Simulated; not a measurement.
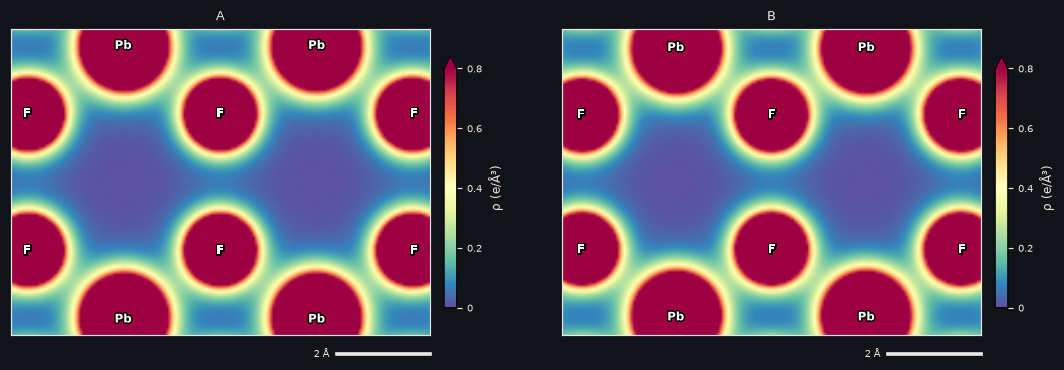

PbF2. The valence pseudo-density of two cells that differ in size, on the (11̄0) plane of each (indices in the axes of the calculation cell), at one length scale and on one colour scale: A has 16.7 Å³ an atom and B 15.9.

Space group Fm-3m.

Method: DFT r2SCAN, scalar-relativistic, plane waves, PAW.

Core electrons are frozen (PAW), and the valence fields are smoothed inside the atomic spheres.

The larger cell:

```
Pb F
1.0
     0.00000    2.92530    2.92530
     2.92530    0.00000    2.92530
     2.92530    2.92530    0.00000
Pb F
1 2
Direct
  0.00000 0.00000 0.00000
  0.25000 0.25000 0.25000
  0.75000 0.75000 0.75000
```

The smaller cell: a = 4.074 Å, b = 4.074 Å, c = 4.074 Å, α = 60.00°, β = 60.00°, γ = 60.00°.

What does the compression do to the bonding and the properties?

From the larger cell to the smaller, the shortest Pb–F contact goes from 2.53 to 2.49 Å, and the density at its midpoint from 0.26 to 0.29 e/Å³; the pressure goes from 3.0 to 8 GPa.

Of two timed runs behind this (r2SCAN single point; inputs of 3 atoms), the shorter needed 5 s of wall time and the longer 5.2 s, on one thread of Arm Neoverse V1. The hosts were shared, so the times are rough. The program was a development build.
